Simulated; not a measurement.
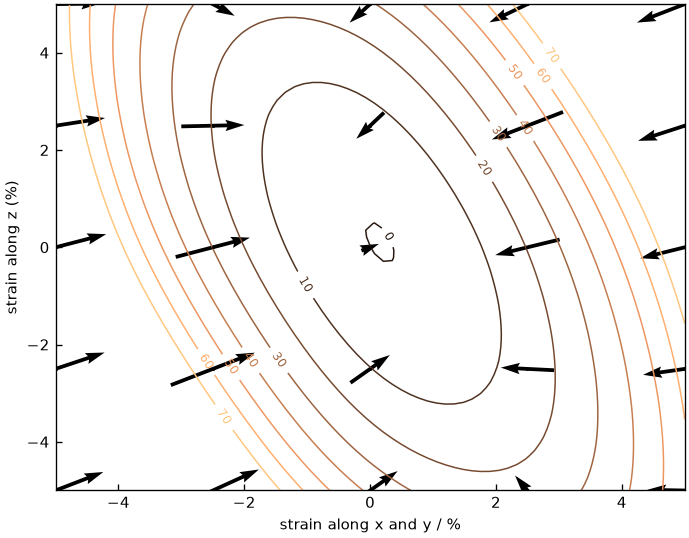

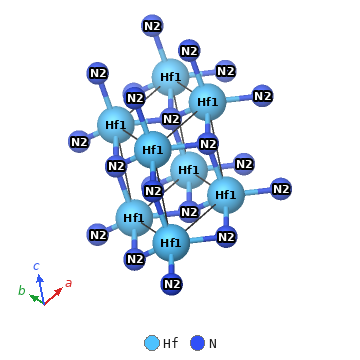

Energy landscape of HfN (F-43m, No. 216; 2 atoms in the cell). 
- The cell is strained homogeneously, by one strain along x and y and another along z, with fractional coordinates fixed (x, y and z along the cube axes).
- First axis: strain along x and y. Second axis: strain along z.
- Grid: 5 × 5 points.
- Energies are in meV/atom, from the lowest grid point.
- The reference cell is the one listed in the database, not relaxed at this level.
- Method: DFT PBE, scalar-relativistic, plane waves, PAW. Settings: cutoff 420 eV, k-mesh 16×16×16, gaussian smearing 0.15 eV, no spin polarisation.

In the figure: contour lines labelled in meV/atom (none above 70), dots at the grid points, arrows along the force (downhill), their lengths compressed. Between grid points the surface is interpolated. The second picture is the structure at the lowest point

Q: Where are the wells?

A: The lowest grid point is at strain along x and y = 0.0 %, strain along z = 0.0 %. It is the only kind of minimum in the scanned range. The highest grid point, strain along x and y = −5.0 %, strain along z = −5.0 %, lies 244 meV/atom above the lowest. Round the minimum the valley is strongly tilted: raising strain along x and y shifts the best value of strain along z downwards (coupling k₁₂/√(k₁₁k₂₂) about 0.6).
